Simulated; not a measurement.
ZnPt3

```xyz
4
Lattice="3.9134 0.0000 0.0000 0.0000 3.9134 0.0000 0.0000 0.0000 3.8232" Properties=species:S:1:pos:R:3 pbc="T T T"
Zn    0.0000    0.0000    0.0000
Pt    0.0000    1.9567    1.9116
Pt    1.9567    0.0000    1.9116
Pt    1.9567    1.9567    0.0000
```

Space group P4/mmm; changed on purpose from its base cell (biaxial strain in the a-b plane, c and atoms relaxed: +1.0 %).

The calculation used DFT PBEsol, scalar-relativistic, plane waves, PAW.

> What can the converged valence pseudo-density and electron localisation function tell about the bonding?

Zn–Pt (2.74 Å): ρ is about 0.3 e/Å³ halfway, with its minimum of 0.27 e/Å³ about 1.2 Å from Zn; the ELF is about 0.25 at the midpoint: no localised pair shows between them.
Pt–Pt (2.74 Å): ρ at the midpoint is about 0.41 e/Å³; the ELF is about 0.30 at the midpoint: no shared electron pair shows on this line.

> Does the calculation give a band gap?

It has no gap at the Fermi level in this calculation.

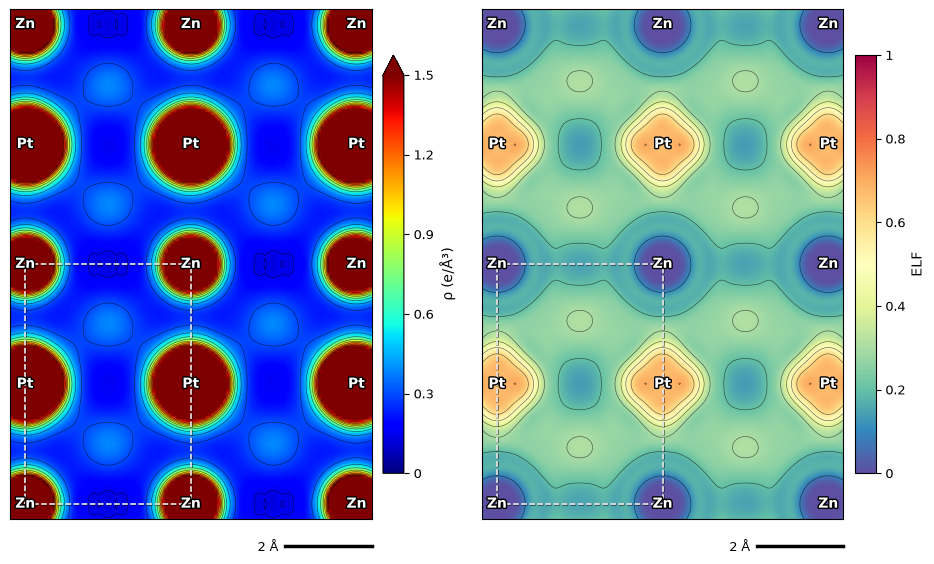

Computed valence pseudo-density and electron localisation function on the (11̄0) plane of the conventional cell, in this order. 

In a PAW calculation such maps are meaningful between the atoms, not at the nuclei.

The PBEsol cell relaxation behind this (4 atoms in its input) took 3.7 min (wall time) on one thread of Arm Neoverse V1, with a peak memory of 0.71 GiB. Command: `dft run input.yaml --threads 1 --pin off --max-ram 2560MiB --backend cpu --events-out ev --progress --plain --runs-dir out`. The host was shared, so the time is rough. The program was a development build.
